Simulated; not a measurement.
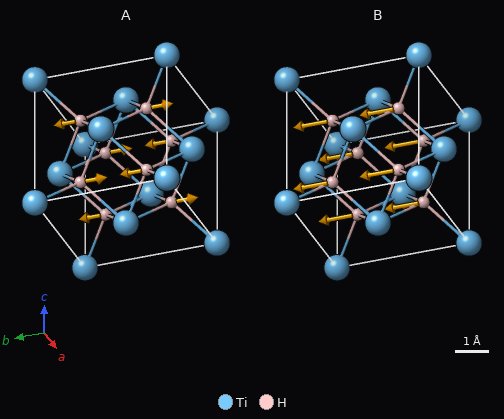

Modes of a crystal of TiH2 at 0.98 times its rest volume, space group Fm-3m (No. 225), at the zone centre (one member of each degenerate set). The orange arrows are the displacements of the atoms (eigenvector over the root of the mass), of arbitrary overall length and sign. A ball-and-stick model of the conventional cell (4 times the calculation's cell), seen from a free direction. Lengths and directions refer to the drawn axes.

These are results of DFT LDA, scalar-relativistic, plane waves, PAW, not measurements.

The frequencies depend somewhat on the k-mesh and the smearing.

Q: Which are infrared-active and which Raman-active?

A: A is T₂g, Raman-active by symmetry (1366 cm⁻¹). B is T₁u, infrared-active by symmetry (1218 cm⁻¹). The crystal has a centre of inversion, so no mode is both. In a metal the free carriers screen the infrared response.

Timing: the LDA phonon run behind this took 73 s (wall time) on one thread of Arm Neoverse V2, with a peak memory of 0.88 GiB. The host was shared, so the time is rough. The program was a development build.
